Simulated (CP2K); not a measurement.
# Energy of In$_{2}$Pt along an even scaling of the cell

System: In$_{2}$Pt (3 atoms in the cell).
Method: Kohn-Sham DFT of a periodic cell, LDA, GTH-PADE with UZH-TZVP basis, no spin polarisation (CP2K 2026.2).

The 6 runs differ only in the geometry, by an even scaling of the cell at fixed fractional positions. The structure derives from an entry of the Crystallography Open Database.

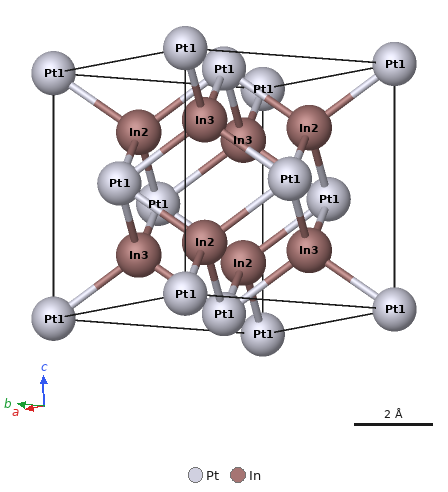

Figure 1. The structure of run 4 (ball-and-stick view of the cell 4 times as large as that of the calculation, set on its symmetry axes, seen at an oblique angle; atoms are numbered from 1 in the order of the input). An atom can appear more than once, as a periodic image.

**Input of run 4**
```
&GLOBAL
  PROJECT in2pt_eos
  RUN_TYPE ENERGY_FORCE
  PRINT_LEVEL LOW
&END GLOBAL
&FORCE_EVAL
  METHOD QS
  STRESS_TENSOR ANALYTICAL
  &DFT
    BASIS_SET_FILE_NAME BASIS_MOLOPT_UZH
    POTENTIAL_FILE_NAME GTH_POTENTIALS
    WFN_RESTART_FILE_NAME previous-RESTART.kp
    &MGRID
      CUTOFF 450
      REL_CUTOFF 60
      NGRIDS 5
    &END MGRID
    &QS
      METHOD GPW
      EPS_DEFAULT 1.0E-9
    &END QS
    &KPOINTS
      SCHEME MONKHORST-PACK 7 7 7
      GAMMA_CENTERED T
      SYMMETRY T
      SYMMETRY_BACKEND SPGLIB
    &END KPOINTS
    &SCF
      SCF_GUESS RESTART
      EPS_SCF 1.0E-6
      MAX_SCF 100
      ADDED_MOS 15
      CHOLESKY OFF
      EPS_EIGVAL 1.0E-7
      &DIAGONALIZATION ON
        ALGORITHM STANDARD
      &END DIAGONALIZATION
      &MIXING ON
        METHOD BROYDEN_MIXING
        ALPHA 0.4
        BETA 1.5
        NBUFFER 8
      &END MIXING
      &SMEAR ON
        METHOD FERMI_DIRAC
        ELECTRONIC_TEMPERATURE 116.05
      &END SMEAR
    &END SCF
    &XC
      &XC_FUNCTIONAL
        &LDA_X
        &END LDA_X
        &LDA_C_PW
        &END LDA_C_PW
      &END XC_FUNCTIONAL
    &END XC
    &PRINT
      &KPOINTS ON
      &END KPOINTS
      &MULLIKEN ON
      &END MULLIKEN
      &MO ON
        ENERGIES T
        OCCUPATION_NUMBERS T
        &EACH
          QS_SCF 0
        &END EACH
        ADD_LAST NUMERIC
      &END MO
    &END PRINT
  &END DFT
  &SUBSYS
    &CELL
      A 4.5298299310 0.0000000000 0.0000000000
      B 2.2649149655 3.9229477951 0.0000000000
      C 2.2649149655 1.3076492651 3.6985906508
      PERIODIC XYZ
    &END CELL
    &COORD
      SCALED
      Pt  0.0000000000 0.0000000000 0.0000000000
      In  0.7500000000 0.7500000000 0.7500000000
      In  0.2500000000 0.2500000000 0.2500000000
    &END COORD
    &KIND Pt
      BASIS_SET TZVP-MOLOPT-PBE-GTH-q18
      POTENTIAL GTH-PADE-q18
    &END KIND
    &KIND In
      BASIS_SET TZVP-MOLOPT-PBE-GTH-q13
      POTENTIAL GTH-PADE-q13
    &END KIND
    &PRINT
      &ATOMIC_COORDINATES ON
      &END ATOMIC_COORDINATES
      &CELL ON
      &END CELL
    &END PRINT
  &END SUBSYS
  &PRINT
    &FORCES ON
    &END FORCES
    &STRESS_TENSOR ON
    &END STRESS_TENSOR
  &END PRINT
&END FORCE_EVAL
```

Command:
```bash
OMP_NUM_THREADS=1 cp2k.psmp -i in2pt_eos.inp -o in2pt_eos.out
```

Lattice vectors (Å) and fractional positions of run 4:
```
   4.529830    0.000000    0.000000
   2.264915    3.922948    0.000000
   2.264915    1.307649    3.698591
Pt  0.000000  0.000000  0.000000
In  0.750000  0.750000  0.750000
In  0.250000  0.250000  0.250000
```

Run 3 differs from it as follows:
```diff
-      A 4.5298299310 0.0000000000 0.0000000000
-      B 2.2649149655 3.9229477951 0.0000000000
-      C 2.2649149655 1.3076492651 3.6985906508
+      A 4.4698251183 0.0000000000 0.0000000000
+      B 2.2349125591 3.8709821029 0.0000000000
+      C 2.2349125591 1.2903273677 3.6495969264
```

**Results, with one run withheld**

| run | volume per atom (Å³) | free energy per atom, from the lowest run given (meV) | pressure (GPa) |
| --- | --- | --- | --- |
| 1 | 20.190 | 7.96 | 4.55 |
| 2 | 20.620 | 0.00 | 1.43 |
| 3 | 21.049 | ? | ? |
| 4 | 21.908 | 20.04 | −5.98 |
| 5 | 22.338 | 38.71 | −7.91 |
| 6 | 22.767 | 62.25 | −9.62 |

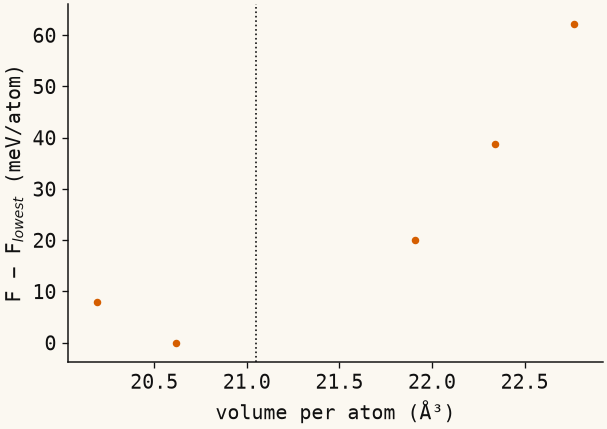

Figure 2. Free energy per atom of the runs given; the dotted line marks run 3.

Estimate the energy of run 3 from the others.

A cubic polynomial in V^(−2/3) (the Birch–Murnaghan form), fitted to the 5 runs given, misses them by at most 0.01 meV per atom. With x = V^(−2/3) − 0.12923 Å⁻², it reads F = 8.0343 − 6307.9 x + 1.0972e+06 x² + 3.4053e+06 x³ (meV per atom). At run 3 it gives −0.06 meV per atom, and the run itself gives −0.07. The slope of the fit gives a pressure −dF/dV of −1.33 GPa there, and the run prints −1.34 GPa. The fit has its minimum at 20.836 Å³ per atom, where V d²F/dV² gives 134 GPa: the bulk modulus at this level, since symmetry fixes the shape and the positions.

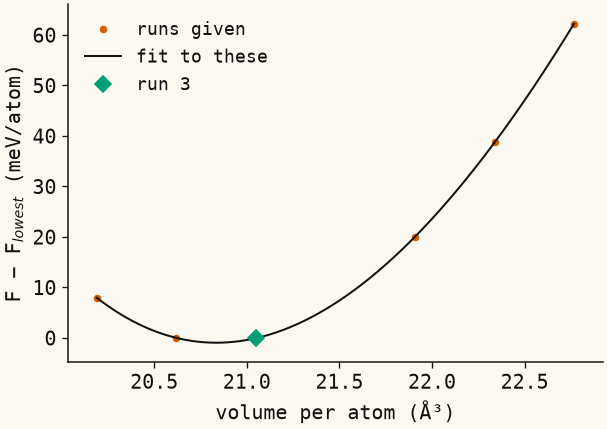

Figure 3. The fit and the withheld run.

**Some lines of the output (run 3)**
```
[...]
  Step     Update method      Time    Convergence         Total energy    Change
  Fermi energy:                                                 0.33539546622111
  Total energy:                                              -233.75699313107239
  Total energy (extrapolated to T->0):                       -233.75696681199079
 MO| E(Fermi):            0.335395 a.u.          9.126575 eV
 MO| Band gap:            0.011498 a.u.          0.312878 eV
 MO| Band gap:            0.000000 a.u.          0.000002 eV
 MO| Band gap:            0.018340 a.u.          0.499052 eV
 MO| Band gap:            0.048532 a.u.          1.320629 eV
 MO| Band gap:            0.059004 a.u.          1.605590 eV
 MO| Band gap:            0.033853 a.u.          0.921195 eV
 MO| Band gap:            0.053730 a.u.          1.462066 eV
 MO| Band gap:            0.050041 a.u.          1.361698 eV
 MO| Band gap:            0.094087 a.u.          2.560235 eV
```

Notes: Spin–orbit coupling is left out, which matters for Pt.

Run times: 6 timed runs behind this (LDA single point; inputs of 3 atoms) took 2.5 to 2.9 min of wall time each (median 2.8 min), on one thread of Intel Xeon Platinum 8259CL (Skylake/Cascade Lake). The hosts were shared with other jobs, which can slow a run.
